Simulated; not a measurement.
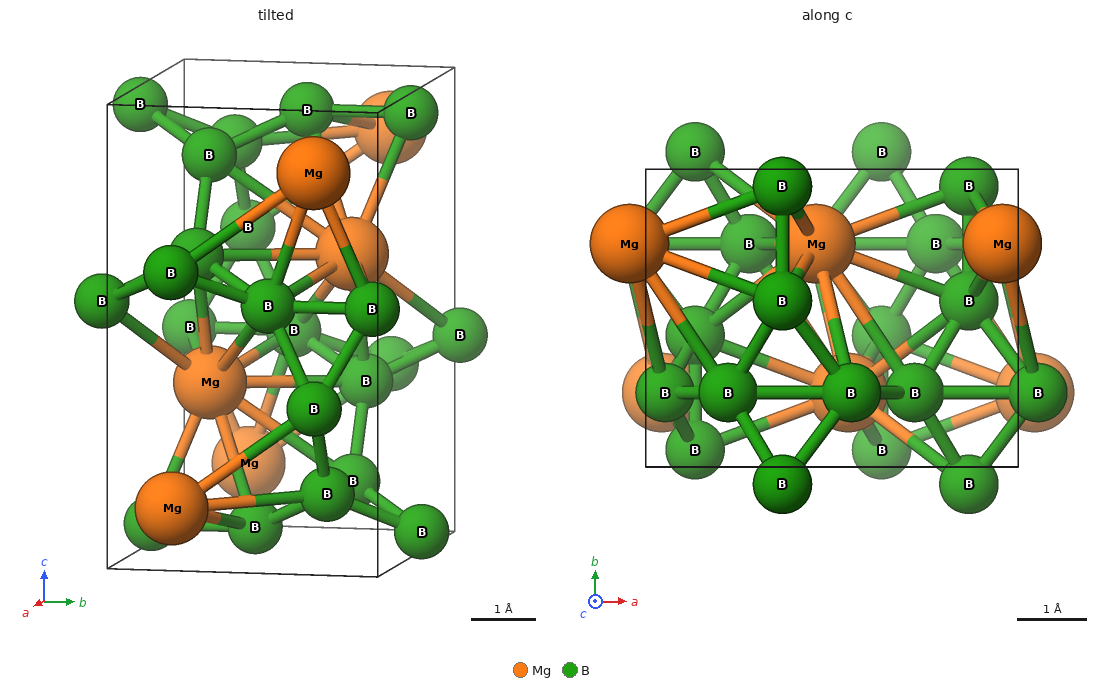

The figure gives a ball-and-stick picture of the atoms, viewed slightly off an axis and along the c axis. Thin lines show the conventional unit cell, with boundary atoms drawn in all their periodic places.

MgB$_{4}$, space group Pnma (No. 62), a = 5.483 Å, b = 4.380 Å, c = 7.399 Å, α = 90.00°, β = 90.00°, γ = 90.00°. Provenance: a structure listed in the Materials Project. Earlier steps of the study, as a rule a relaxation of our own, may have changed the cell and positions, so they can lie some per cent off the listed ones. An electronic-structure calculation with the program was run on it.

This one geometry was computed with an electronic-structure code (DFT, plane waves, PAW) at four levels of theory: r2SCAN, PBE0, PBE and HSE06. It was relaxed beforehand with r2SCAN.

Which level gives the highest pressure at this volume, and what does that say about its equilibrium volume?

Answer. Highest: PBE (1.3 GPa), which points to the largest equilibrium volume. Lowest, with the smallest volume: PBE0 (-1.1 GPa) and HSE06 (-1.0 GPa). Levels within 0.5 GPa of each other can't be told apart.

How does the band gap change with the level of theory?

Answer. PBE: a gap of 0.37 eV, indirect; r2SCAN: a gap of 0.44 eV, indirect; HSE06: a gap of 0.67 eV, indirect; PBE0: a gap of 1.26 eV, indirect.

Collect the results in a table.

Answer.
| level | cutoff (eV) | k-mesh of the run's cell | gap (eV) | pressure (GPa) |
| --- | --- | --- | --- | --- |
| r2SCAN | 500 | 6×6×4 | 0.44 | 0.0 |
| PBE0 | 420 | 4×4×2 | 1.26 | -1.1 |
| PBE | 420 | 6×6×4 | 0.37 | 1.3 |
| HSE06 | 420 | 4×4×2 | 0.67 | -1.0 |

Gaps are taken on the k-mesh, the band path or extra points of each run.

Wall time of the runs with 20 atoms in the input: r2SCAN single point, 15 s; PBE band structure, 16 s; HSE06 single point, 85 s; PBE0 single point, 97 s. They ran on one NVIDIA H100 GPU, with 2 threads of AMD EPYC 7R13 (Zen 3). This isn't a like-for-like benchmark. The hosts were shared, so the times are rough. The program was a development build.
